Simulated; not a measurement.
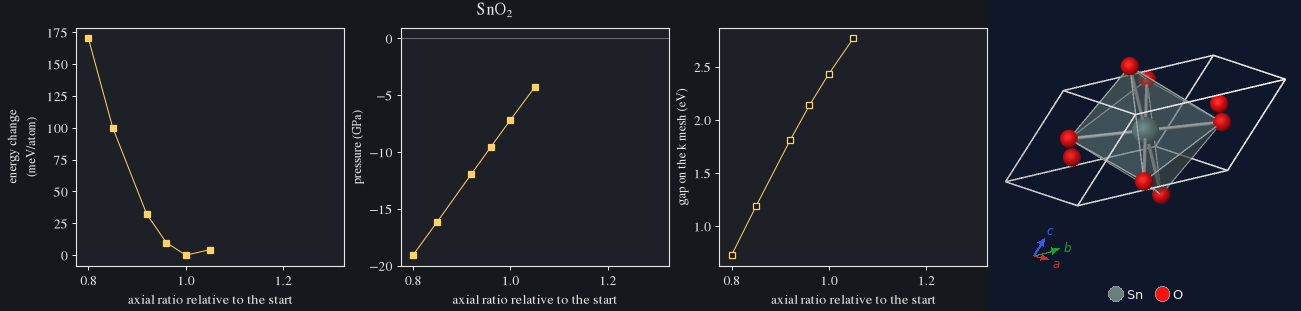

The figure shows the energy change, pressure and gap on the k mesh against relative axial ratio for SnO₂, space group R-3m (No. 166). The cell is drawn beside the plot.

Starting cell:
```
CELL_PARAMETERS angstrom
1.61709 0.93363 4.80059
-1.61709 0.93363 4.80059
0.00000 -1.86726 4.80059
ATOMIC_POSITIONS crystal
Sn 0.50000 0.50000 0.50000
O 0.23717 0.23717 0.23717
O 0.76283 0.76283 0.76283
```

Method: deformation of a crystal at fixed volume, lengths along the axis scaled against those across it, fractional coordinates fixed, by plane-wave density functional theory with PAW datasets, free energies less that of the undisturbed cell, pressure positive in compression; scalar-relativistic. Level: r2SCAN, no spin polarisation.

wave cutoff 500 eV; k mesh 12×12×12; occupations Gaussian; smearing width 0.05 eV; k shift (0, 0, 0) (mesh steps); start as given; path axial; axis direction (0, 0, 1) (Cartesian unit vector).

The points at relative axial ratio 1.10, 1.20 and 1.30 are left out of the plot. What values does the calculation give there?

| axial ratio relative to the start | energy change (meV/atom) | pressure (GPa) | gap on the k mesh (eV) |
| --- | --- | --- | --- |
| 1.10 | 27 | −1.5 | 3.056 |
| 1.20 | 121 | 3.7 | 3.500 |
| 1.30 | 276 | 8.5 | 3.629 |

Note: reference crystal is not relaxed; the atomic fractions, and in a volume scan the shape, are frozen while scaling, which makes layered, chain and framework solids too stiff.

Run times: 9 of the runs behind this (r2SCAN single point; inputs of 3 atoms) took 11 to 18 s of wall time each (median 14 s), on one thread of Intel Xeon at 2.7 GHz. Launch command: `dft run input.yaml --threads 1 --pin off --max-ram 2560MiB --backend cpu --events-out ev --progress --plain --runs-dir out`. The hosts were shared with other jobs. The program was a development build.
